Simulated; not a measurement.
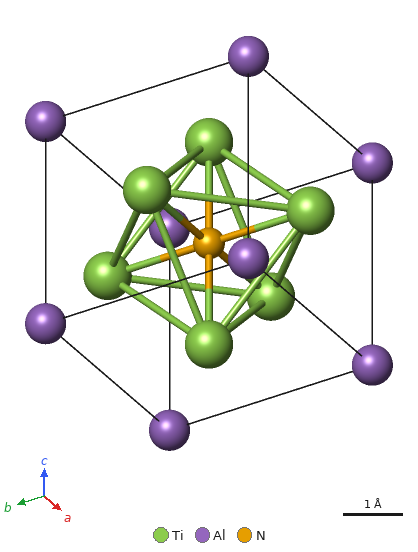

The starting point is crystalline Ti₃AlN (set up in Pm-3m). The picture is a ball-and-stick view of the cell of the calculation, seen from a free direction.

Level of theory: DFT PBEsol, scalar-relativistic, plane waves, PAW. (plane-wave cutoff 420 eV; k-point mesh 10 × 10 × 10; occupations gaussian; smearing width 0.1 eV; no spin polarisation)

Now this is done to it. Strain along c alone, +4.5 %, is applied. Symmetry leaves the atoms no freedom, so this is a single point.

Q: Predict the response.

A: Energy change: +16.7 meV per atom. The pressure goes from 0.0 to −6.7 GPa. The principal stresses (compression positive) are −8.5 GPa along c and −5.9 GPa across it. All forces vanish by symmetry. It is metallic before and after. Some distances before and after: N–Ti 2.043 → 2.043 to 2.135 Å, Ti–Ti 2.889 → 2.889 to 2.955 Å. The space group (tolerance 0.01 Å) goes from Pm-3m (No. 221) to P4/mmm (No. 123).

The changed structure in the same view:

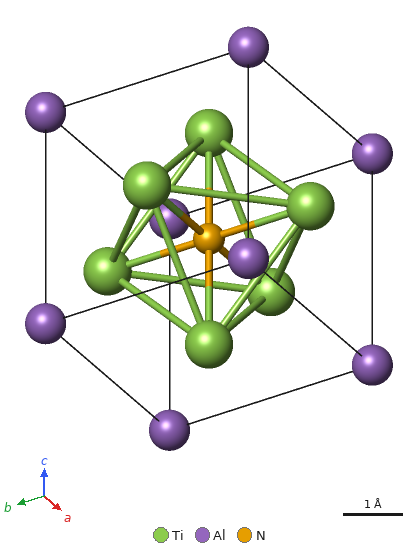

Run times: of two of the runs behind this (PBEsol single point; inputs of 5 atoms), the shorter took 6.5 s of wall time and the longer 16 s, on one thread of Arm Neoverse V1. The hosts were shared, so the times are rough. The program was a development build.
